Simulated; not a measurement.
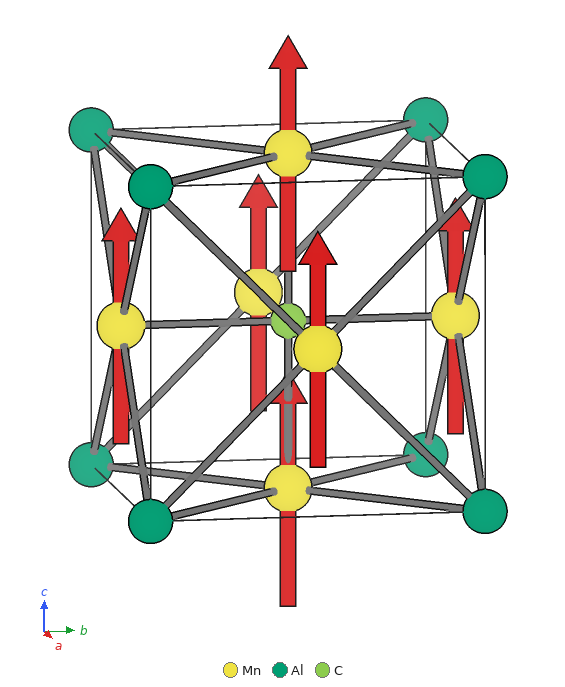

This ball-and-stick model is shown slightly off an axis. The lines enclose the simulation cell; boundary atoms appear with their images. Arrows are the site magnetic moments above 0.25 μB (those induced on non-metal atoms are left out); longer means larger, and red and blue are up and down (without spin-orbit coupling the axis itself is arbitrary).

This is the state reached for Mn₃AlC. Computational set-up: unnamed code, DFT PBE, scalar-relativistic, plane waves, PAW, a cutoff energy of 420 eV, a 10×10×10 k-point grid, Gaussian smearing of 0.1 eV, collinear spins.

### Name the magnetic order and give the moments.

Ferromagnetic (within this cell). Site moments: 3 Mn +1.2 μB. The net spin moment of the whole cell is 3.9 μB, including what lies between the atoms and on sites without an arrow.

Its origin is a structure listed in the Materials Project. Atoms and cell were optimised with DFT PBE, scalar-relativistic, plane waves, PAW.

Time and hardware: the PBE cell relaxation behind this (5 atoms in its input) took 38 s of wall time on one thread of Arm Neoverse V2, with a peak memory of 0.45 GiB. The host was shared with other jobs. The program was a development build.
